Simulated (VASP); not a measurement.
Run report: In16As15, geometry relaxation (part 6 of 6)

The same run, continued: In16As15 (defect cell, 31 atoms in the cell); Kohn-Sham DFT of a periodic cell, PBE, VASP PAW PBE potentials, recommended, no spin polarisation (VASP 6.6.1); cutoff 450 eV, 3×3×3 k-mesh, methfessel-paxton of 0.1 eV. The structure derives from an entry of the Crystallography Open Database.

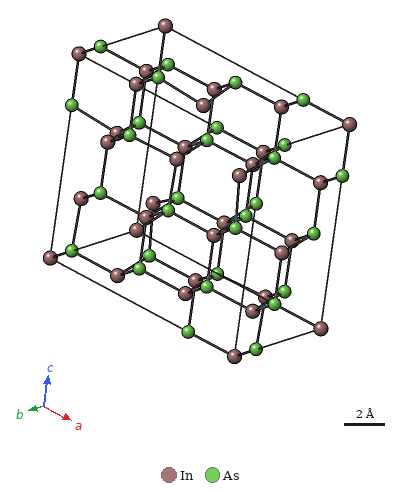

The geometry at step 6 of the log (ball-and-stick view of the cell of the calculation, seen at an oblique angle).

### CONTCAR
```
In16As15
   1.00000000000000
     6.1882640000000002   -6.1882640000000002    6.1882640000000002
    -6.1882640000000002    6.1882640000000002    6.1882640000000002
    -6.1882640000000002   -6.1882640000000002   -6.1882640000000002
  In              As
    16    15
Direct
     0.2500002108862604    0.0000001868602586    0.7270942664206772
     0.4770942441362535    0.0000002420668703    0.5000002214360623
     0.7507087041627598    0.9999987721287122    0.2526043238698319
     0.9981061407026858    0.2473957475703207    0.7473957461556912
     0.2500002279599111    0.2270943572494968    0.5000002260299082
     0.0026042846537661    0.9999987700892770    0.0007086349435439
     0.7492904774155159    0.4992904585550327    0.7518963485727700
     0.4973959007862342    0.2473958896189635    0.2481062731999036
     0.7492903505016372    0.2518961635667147    0.9992903071991422
     0.0026042750415389    0.5007086091589027    0.4999986914126824
     0.4973957868449627    0.7481061797881031    0.7473958189096754
     0.2499987342093191    0.5007086711094918    0.2526043207412974
     0.7507085869802274    0.7526042544433456    0.4999986892311267
     0.5018962244625241    0.4992903218464730    0.9992903811852575
     0.0229061625038203    0.7729061215979248    0.2729061465672819
     0.2499988250684739    0.7526043724452441    0.0007086916040971
     0.4980989608446204    0.0000000660771784    0.2539454735154140
     0.7500002678205878    0.0000006754174571    0.0000002369717145
     0.0039454805116745    0.2480989665278341    0.5000000767832002
     0.2500001141203723    0.2480989795482102    0.2539454702654594
     0.0039454410749373    0.0000000468066459    0.7480989758436021
     0.7500003066979071    0.5000003490700181    0.5000007856477363
     0.4960546788465766    0.2460547235853143    0.9941540400535009
     0.7441540542460267    0.2460547239372189    0.7460547685938808
     0.0019003966877926    0.5058462150055217    0.2519003987806655
     0.4980990124643822    0.7539455280324906    0.5000001019765267
     0.2500006634030643    0.5000002341118138    0.0000002364910823
     0.7558462792204580    0.7519004341201069    0.2519003807780277
     0.4960547445821539    0.4941540694247795    0.7460547343061107
     0.0019004571563466    0.7519004628699131    0.0058462840466315
     0.2500000060072098    0.7539454073703665    0.7480989484674992

  0.00000000E+00  0.00000000E+00  0.00000000E+00
  0.00000000E+00  0.00000000E+00  0.00000000E+00
  0.00000000E+00  0.00000000E+00  0.00000000E+00
  0.00000000E+00  0.00000000E+00  0.00000000E+00
  0.00000000E+00  0.00000000E+00  0.00000000E+00
  0.00000000E+00  0.00000000E+00  0.00000000E+00
  0.00000000E+00  0.00000000E+00  0.00000000E+00
  0.00000000E+00  0.00000000E+00  0.00000000E+00
  0.00000000E+00  0.00000000E+00  0.00000000E+00
  0.00000000E+00  0.00000000E+00  0.00000000E+00
  0.00000000E+00  0.00000000E+00  0.00000000E+00
  0.00000000E+00  0.00000000E+00  0.00000000E+00
  0.00000000E+00  0.00000000E+00  0.00000000E+00
  0.00000000E+00  0.00000000E+00  0.00000000E+00
  0.00000000E+00  0.00000000E+00  0.00000000E+00
  0.00000000E+00  0.00000000E+00  0.00000000E+00
  0.00000000E+00  0.00000000E+00  0.00000000E+00
  0.00000000E+00  0.00000000E+00  0.00000000E+00
  0.00000000E+00  0.00000000E+00  0.00000000E+00
  0.00000000E+00  0.00000000E+00  0.00000000E+00
  0.00000000E+00  0.00000000E+00  0.00000000E+00
  0.00000000E+00  0.00000000E+00  0.00000000E+00
  0.00000000E+00  0.00000000E+00  0.00000000E+00
  0.00000000E+00  0.00000000E+00  0.00000000E+00
  0.00000000E+00  0.00000000E+00  0.00000000E+00
  0.00000000E+00  0.00000000E+00  0.00000000E+00
  0.00000000E+00  0.00000000E+00  0.00000000E+00
  0.00000000E+00  0.00000000E+00  0.00000000E+00
  0.00000000E+00  0.00000000E+00  0.00000000E+00
  0.00000000E+00  0.00000000E+00  0.00000000E+00
  0.00000000E+00  0.00000000E+00  0.00000000E+00
```

### Trajectory as extended XYZ (Å, eV, eV/Å), 3 of the 13 frames kept, from step=0 to step=12
```
31
Lattice="6.1883 -6.1883 6.1883 -6.1883 6.1883 6.1883 -6.1883 -6.1883 -6.1883" Properties=species:S:1:pos:R:3:forces:R:3 step=0 energy=-116.10128
In   -3.0941   -6.1883   -3.0941    0.2094   0.2094   0.2094
In    0.0000   -6.1883    0.0000   -0.2094   0.2094  -0.2094
In    3.0941   -6.1883    3.0941    0.0213  -0.0554   0.0214
In   -6.1883   -3.0941   -3.0941    0.0554  -0.0214   0.0214
In   -3.0941   -3.0941    0.0000    0.2094  -0.2094  -0.2094
In    0.0000    0.0000    0.0000   -0.0214  -0.0554  -0.0213
In   -3.0941   -6.1883    3.0941    0.0213   0.0213  -0.0554
In    0.0000   -3.0941    3.0941   -0.0214  -0.0214  -0.0554
In    3.0941   -3.0941    6.1883    0.0213   0.0554  -0.0213
In   -6.1883    0.0000    0.0000   -0.0214   0.0214   0.0554
In   -6.1883   -3.0941    3.0941   -0.0214   0.0554   0.0214
In   -3.0941    0.0000    3.0941   -0.0554   0.0213   0.0214
In   -3.0941   -3.0941    6.1883    0.0213  -0.0214   0.0554
In    0.0000    0.0000    6.1883    0.0554   0.0213  -0.0213
In   -6.1883    3.0941    3.0941   -0.2094  -0.2094   0.2094
In   -3.0941    3.0941    6.1883   -0.0554  -0.0214  -0.0214
As    1.5471   -4.6412    1.5471   -0.0297   0.0746  -0.0297
As    4.6412   -4.6412    4.6412    0.0000   0.0000   0.0000
As   -4.6412   -1.5471   -1.5471    0.0297  -0.0297  -0.0746
As   -1.5471   -1.5471    1.5471    0.0746  -0.0297  -0.0297
As   -4.6412   -4.6412   -4.6412    0.0297   0.0746   0.0297
As   -1.5471   -4.6412    4.6412    0.0000   0.0000   0.0000
As    1.5471   -1.5471    4.6412    0.0297   0.0297   0.0745
As   -1.5471   -7.7353    1.5471   -0.0745   0.0297  -0.0297
As   -4.6412    1.5471    1.5471   -0.0297  -0.0745   0.0297
As   -4.6412   -1.5471    4.6412   -0.0297   0.0297  -0.0746
As   -1.5471    1.5471    4.6412    0.0000   0.0000   0.0000
As   -1.5471   -1.5471    7.7353   -0.0745  -0.0297   0.0297
As   -4.6412   -4.6412    1.5471    0.0297  -0.0745  -0.0297
As   -4.6412    4.6412    4.6412   -0.0297  -0.0297   0.0745
As   -7.7353   -1.5471    1.5471    0.0746   0.0297   0.0297
31
Lattice="6.1883 -6.1883 6.1883 -6.1883 6.1883 6.1883 -6.1883 -6.1883 -6.1883" Properties=species:S:1:pos:R:3:forces:R:3 step=6 energy=-116.26969
In   -2.9791   -6.0732   -2.9791   -0.0153  -0.0153  -0.0153
In   -0.1150   -6.0732   -0.1150    0.0153  -0.0153   0.0153
In   -3.0976   -0.0132    9.2789   -0.0404  -0.0519  -0.0402
In    0.0132   -9.2790    3.0907    0.0517   0.0402  -0.0402
In   -2.9791   -3.2092   -0.1150   -0.0153   0.0153   0.0153
In   -6.1848    6.1751    6.1917    0.0402  -0.0519   0.0404
In   -3.0976   -6.1917    3.0809   -0.0402  -0.0402  -0.0519
In    0.0034   -3.0907    3.0809    0.0402   0.0402  -0.0517
In   -3.0976   -9.2692    0.0035   -0.0402   0.0519   0.0402
In   -6.1848   -0.0034    0.0132    0.0402  -0.0404   0.0519
In   -6.1848   -3.0809    3.0907    0.0402   0.0517  -0.0402
In   -3.1073   -0.0034    3.0907   -0.0519  -0.0404  -0.0402
In   -3.0976   -3.0907    6.2014   -0.0404   0.0402   0.0519
In   -6.1751   -6.1917    0.0034    0.0519  -0.0402   0.0402
In   -6.3033    2.9791    3.2092    0.0153   0.0153  -0.0153
In   -3.1073    3.0976    6.1917   -0.0519   0.0402   0.0404
As    1.5318   -4.6434    1.5318   -0.0881  -0.0304  -0.0883
As   -1.5471    1.5471   10.8295    0.0000   0.0001   0.0000
As   -4.6260   -1.5623   -1.5448    0.0883  -0.0881   0.0304
As   -1.5493   -1.5623    1.5318   -0.0304  -0.0881  -0.0883
As   -4.6260   -4.6435   -4.6260    0.0883  -0.0304   0.0881
As   -1.5471   -4.6412    4.6412    0.0000   0.0000  -0.0001
As   -4.6260   -7.7201   -1.5493    0.0882   0.0881  -0.0305
As   -1.5448   -7.7201    1.5318    0.0305   0.0881  -0.0881
As   -4.6564    1.5493    1.5623   -0.0882   0.0306   0.0882
As   -4.6564   -1.5318    4.6435   -0.0881   0.0883   0.0304
As   -1.5471    1.5471    4.6412    0.0001   0.0000   0.0000
As   -1.5448   -1.5623    7.7505    0.0306  -0.0882   0.0882
As   -4.6260   -4.6389    1.5318    0.0882   0.0305  -0.0881
As   -4.6564    4.6260    4.6389   -0.0882  -0.0882  -0.0306
As   -7.7376   -1.5318    1.5623   -0.0304   0.0883   0.0881
31
Lattice="6.1883 -6.1883 6.1883 -6.1883 6.1883 6.1883 -6.1883 -6.1883 -6.1883" Properties=species:S:1:pos:R:3:forces:R:3 step=12 energy=-116.30290
In   -2.9524   -6.0465   -2.9524   -0.0020  -0.0020  -0.0020
In   -0.1417   -6.0465   -0.1417    0.0020  -0.0020   0.0020
In   -3.1059   -0.0205    9.2707   -0.0071   0.0122  -0.0070
In    0.0205   -9.2707    3.0824   -0.0123   0.0070  -0.0070
In   -2.9524   -3.2359   -0.1417   -0.0020   0.0020   0.0020
In   -6.1765    6.1678    6.2000    0.0070   0.0122   0.0071
In   -3.1059   -6.2000    3.0736   -0.0070  -0.0070   0.0122
In    0.0117   -3.0824    3.0736    0.0070   0.0070   0.0123
In   -3.1059   -9.2619    0.0117   -0.0071  -0.0122   0.0071
In   -6.1765   -0.0117    0.0205    0.0070  -0.0071  -0.0122
In   -6.1765   -3.0736    3.0824    0.0070  -0.0123  -0.0070
In   -3.1146   -0.0117    3.0824    0.0122  -0.0071  -0.0070
In   -3.1059   -3.0824    6.2088   -0.0071   0.0070  -0.0122
In   -6.1677   -6.2000    0.0117   -0.0122  -0.0070   0.0070
In   -6.3300    2.9524    3.2359    0.0019   0.0019  -0.0019
In   -3.1146    3.1059    6.2000    0.0122   0.0070   0.0071
As    1.5109   -4.6538    1.5109   -0.0006   0.0049  -0.0007
As    4.6412   -4.6412    4.6412    0.0000   0.0000   0.0000
As   -4.6050   -1.5832   -1.5344    0.0007  -0.0006  -0.0049
As   -1.5597   -1.5832    1.5109    0.0049  -0.0006  -0.0007
As   -4.6050   -4.6538   -4.6050    0.0007   0.0049   0.0006
As   -1.5471   -4.6412    4.6412    0.0000   0.0000   0.0000
As   -4.6050   -7.6992   -1.5597    0.0006   0.0006   0.0049
As   -1.5344   -7.6992    1.5109   -0.0048   0.0006  -0.0006
As   -4.6774    1.5597    1.5832   -0.0006  -0.0048   0.0006
As   -4.6774   -1.5109    4.6539   -0.0006   0.0007  -0.0049
As   -1.5471    1.5471    4.6412    0.0000   0.0000   0.0000
As   -1.5344   -1.5832    7.7715   -0.0048  -0.0006   0.0006
As   -4.6050   -4.6285    1.5109    0.0006  -0.0049  -0.0006
As   -4.6774    4.6050    4.6285   -0.0006  -0.0006   0.0048
As   -7.7480   -1.5109    1.5832    0.0049   0.0007   0.0006
```

### Results in brief

- outcome: converged
- electrons treated: 283
- free energy: −116.3029 eV
- gap on the k-point mesh: none (metallic)
- pressure: −0.76 GPa
- final volume: 947.91 Å³
- largest force (length of the vector) at the end: 0.016 eV/Å
- hardware: 4 threads of AMD EPYC (Zen 4), 64 GiB of memory available, shared host
- wall time: 50 min (CPU time 3.1 h)
- peak memory: 0.66 GiB
